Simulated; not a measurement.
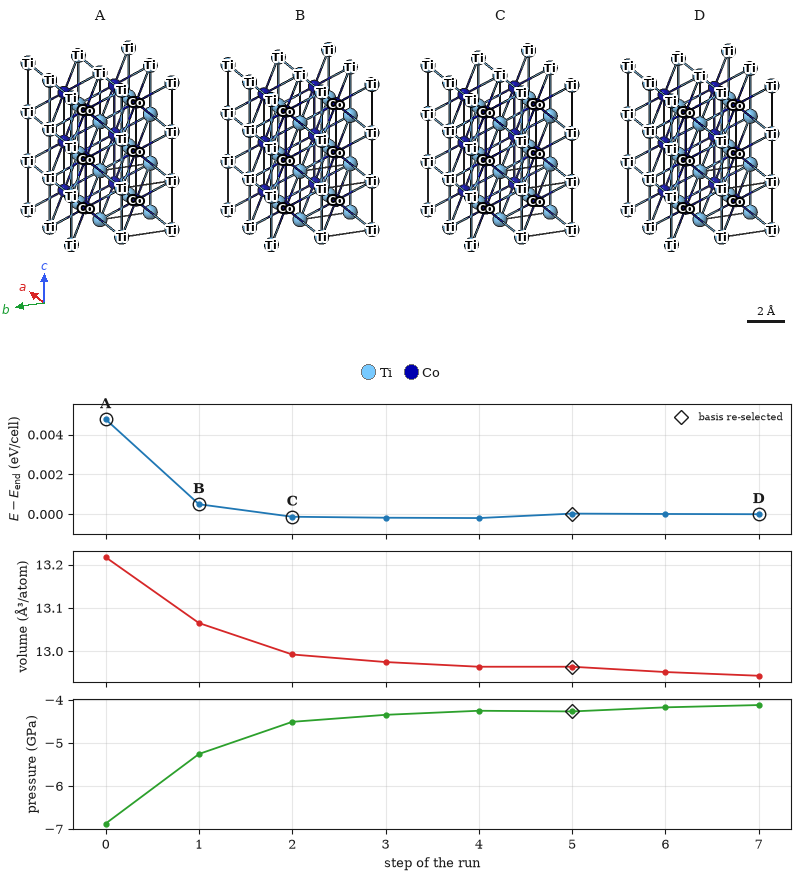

Frames of a relaxation of a crystal of TiCo (set up in P4/mmm), marked on the history of the run. Style: ball-and-stick. Shown: the cell of the calculation, repeated 2 × 2 × 3 with one cell outlined, from a free direction.

Case: biaxial strain in the a-b plane of +3.0 %; c and atoms relaxed.

These are results of DFT PBEsol, scalar-relativistic, plane waves, PAW, not measurements.

The input:
```yaml
crystal:
  lattice:
    - [3.0266625487, 0.0, 0.0]
    - [0.0, 3.0266625487, 0.0]
    - [0.0, 0.0, 2.8856141969]
  atoms:
    - { symbol: Ti, position: [0.0, 0.0, 0.0] }
    - { symbol: Co, position: [0.5, 0.5, 0.5], spin: 0.75 }
basis:
  ecutwfc: 420
kpoints:
  mp_grid: { grid: [18, 18, 18] }
hamiltonian:
  xc: pbesol
scf:
  occupations: { method: gaussian, width: 0.1 }
output:
  forces: true
  stress: true
  eigenvalues: true
  populations: true
magnetization:
  spin_polarized: true
relax:
  adjacent_minimum: "off"
  f_tol: 0.008
  max_steps: 40
  cell: { stress_tol: 0.015, fix: [a, b, gamma] }
```

Launched with:
```bash
dft run input.yaml --threads 1 --pin off --max-ram 2560MiB --backend cpu --events-out ev --progress --plain --runs-dir out
```

What happens along the run?

The run was cut off at its time limit before the relaxation converged, so the last structure is only a point on the way. Over 6 accepted moves (7 points after the start) the energy falls by 4.8 meV per cell of the calculation. All forces vanish by symmetry, so only the cell relaxes. The pressure goes from −6.87 to −4.12 GPa. The SCF was repeated once at an unchanged geometry on a basis and grid sized afresh for the cell, which shifted the energy by 0.2 meV per cell of the calculation at most. No atom moves by more than 0.005 Å relative to the cell. The volume changes by −2.1 %, with a = b unchanged at 3.027 Å, c 2.886 → 2.826 Å (−2.1 %). Near-neighbour distances that change, for instance: Co2–Co2 2.886 → 2.826 Å, Ti1–Ti1 2.886 → 2.826 Å, Ti1–Co2 2.581 → 2.565 Å. The space group stays P4/mmm (No. 123). Energy changes below include the shifts from bases selected anew. From step 0 to 1: volume −1.1 %, energy −4.3 meV per cell of the calculation. From step 1 to 2: volume −0.6 %, energy −0.6 meV per cell of the calculation. From step 2 to 7: volume −0.4 %, energy +0.1 meV per cell of the calculation.

Run time: the PBEsol cell relaxation behind this (2 atoms in its input) was stopped at its time limit after 7.5 min of wall time on one thread of Intel Xeon 6975P-C (Granite Rapids), with a peak memory of 1.8 GiB. The host was shared, and the program was a development build.
